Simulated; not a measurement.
System: Ge, space group Fd-3m (No. 227).

Starting cell:
```
CELL_PARAMETERS angstrom
0.00000 2.82891 2.82891
2.82891 0.00000 2.82891
2.82891 2.82891 0.00000
ATOMIC_POSITIONS crystal
Ge 0.00000 0.00000 0.00000
Ge 0.25000 0.25000 0.25000
```

Computed with an electronic-structure code: volume and cell lengths of one structure relaxed by several density functionals; plane waves with PAW datasets, Γ-centred k mesh. All runs: no spin polarisation.

| setting | value |
| --- | --- |
| occupations | Gaussian |
| smearing width | 0.1 eV |

The space group named is that of the starting cell.

What does the calculation give for the volume by functional? The cases: PBEsol; PBE+D3(BJ); PBE.

PBEsol gives 22.84 Å³/atom, PBE+D3(BJ) 23.14 Å³/atom and PBE 23.90 Å³/atom.

| functional | volume (Å³/atom) |
| --- | --- |
| PBEsol | 22.84 |
| PBE+D3(BJ) | 23.14 |
| PBE | 23.90 |

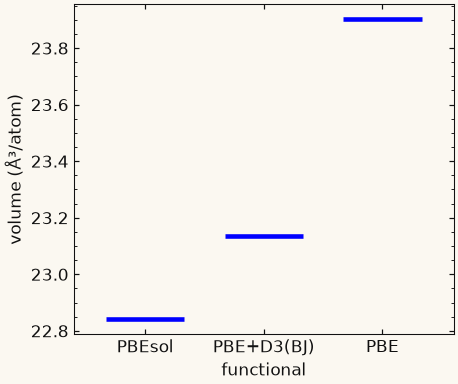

Note: the gap is small or closes, and spin-orbit coupling could change it.

Time and hardware: 3 of the runs behind this (inputs of 2 atoms) took 6.9 to 16 s of wall time each, on 1 to 2 threads of AMD EPYC 9R14 (Zen 4) or Intel Xeon Platinum 8488C (Sapphire Rapids). The hosts were shared, and the program was a development build.
